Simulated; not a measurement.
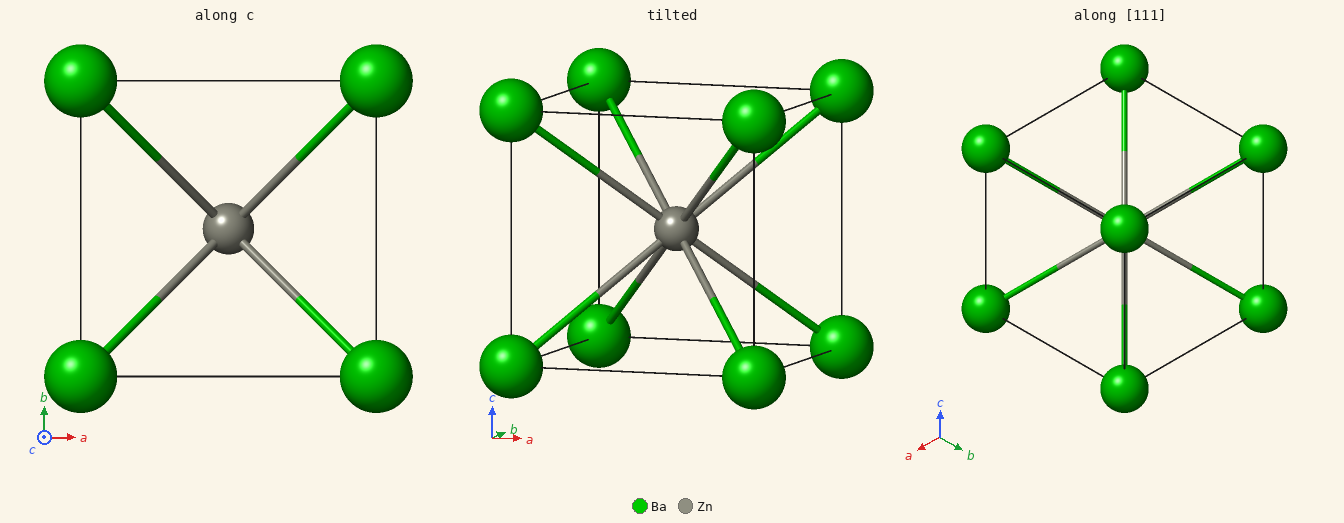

View along the c axis, slightly off an axis and along [111], drawn as a ball-and-stick model. The parallelepiped is the conventional unit cell.

Bonds shown: Ba–Zn up to 3.96 Å (cut-off distances).

Question: Which compound is drawn?

Answer: BaZn. The cell holds 1 Ba, 1 Zn, counting shared atoms by their share.

Question: State the lattice type.

Answer: Primitive cubic.

Question: Which space group does it belong to?

Answer: Pm-3m (No. 221), with Ba on 1a and Zn on 1b.

Question: To which structure type does it belong?

Answer: Caesium chloride (CsCl, B2) type.

Question: How far does the bonding extend?

Answer: The bonds build a three-dimensional framework.

Its origin is a structure listed in the Materials Project. Earlier steps of the study may have refined or changed the cell and positions. The program was used for an electronic-structure calculation on it.

Run time: the PBEsol single point behind this (2 atoms in its input) took 14 s on one thread (processor not recorded). The program was a development build.
